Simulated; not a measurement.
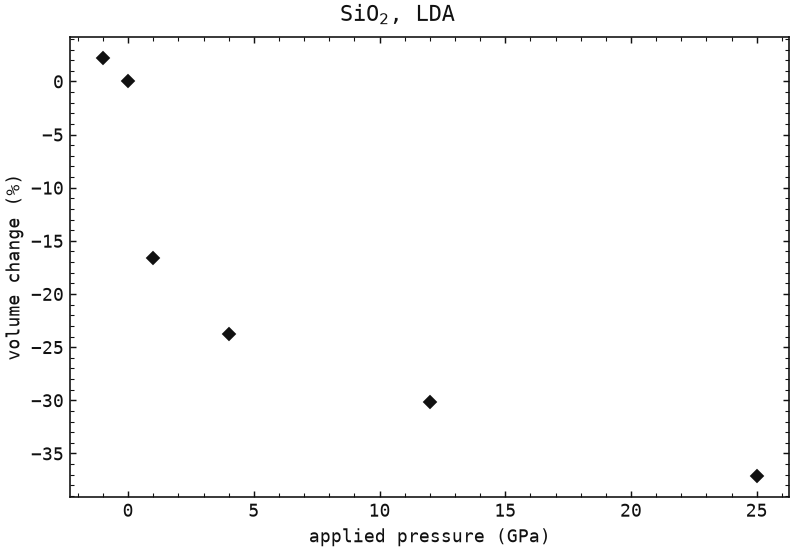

Plotted: volume change against applied pressure for SiO₂, space group Imma (No. 74).

Structure:
```cif
data_structure
_symmetry_space_group_name_H-M 'P 1'
_symmetry_Int_Tables_number 1
_cell_length_a 6.9979
_cell_length_b 6.9979
_cell_length_c 6.9979
_cell_angle_alpha 136.112
_cell_angle_beta 94.774
_cell_angle_gamma 101.308
_cell_volume 219.88
loop_
_atom_site_label
_atom_site_type_symbol
_atom_site_fract_x
_atom_site_fract_y
_atom_site_fract_z
_atom_site_occupancy
Si1 Si 0.92760 0.84410 0.08350 1
Si2 Si 0.73940 0.15590 0.58350 1
Si3 Si 0.07240 0.15590 0.91650 1
Si4 Si 0.26060 0.84410 0.41650 1
O1 O 0.12780 0.87780 0.25000 1
O2 O 0.87220 0.12220 0.75000 1
O3 O 0.79030 0.50000 0.79030 1
O4 O 0.20970 0.00000 0.70970 1
O5 O 0.20970 0.50000 0.20970 1
O6 O 0.79030 0.00000 0.29030 1
O7 O 0.00000 0.00000 0.00000 1
O8 O 0.50000 0.00000 0.50000 1
```

Method: volume, enthalpy and cell of a crystal along a series of hydrostatic pressures at zero temperature, keeping its symmetry; changes are against the given cell; the k mesh follows the cell and the gap; plane waves with PAW datasets, Γ-centred k mesh; energies extrapolated to zero smearing. Level: LDA, no spin polarisation.

```tsv
setting	value
wave cutoff	420 eV
occupations	Gaussian
k mesh at zero pressure	6×6×6
smearing width at zero pressure	0.02 eV
```

From this curve and the settings, what does the calculation give for the band gap, change of a and enthalpy change at the same points?

The band gap stays open and runs from 5.442 eV at applied pressure −1 GPa to 5.060 eV at 25 GPa. The change of a falls from 1.00 % at applied pressure −1 GPa to −17.19 % at 25 GPa. The enthalpy change rises from −0.12 eV/atom at applied pressure −1 GPa to 2.02 eV/atom at 25 GPa.

| applied pressure (GPa) | band gap (eV) | change of a (%) | enthalpy change (eV/atom) |
| --- | --- | --- | --- |
| −1 | 5.442 | 1.00 | −0.12 |
| 0 | 5.427 | 0.00 | 0.00 |
| 1 | 5.386 | −7.20 | 0.11 |
| 4 | 5.413 | −10.27 | 0.38 |
| 12 | 5.404 | −13.39 | 1.04 |
| 25 | 5.060 | −17.19 | 2.02 |

Cost: 6 timed runs behind this (inputs of 12 atoms) needed 54 s to 3.4 min of wall time each (median 64 s), on 2 threads of Arm Neoverse V2 or Intel Xeon Platinum 8559C (Emerald Rapids). For example: LDA cell relaxation, 1.8 min. Launch command: `dft run input.yaml --threads 2 --pin off --max-ram 5120MiB --backend cpu --events-out ev --progress --plain --runs-dir out`. The hosts were shared, and the program was a development build.
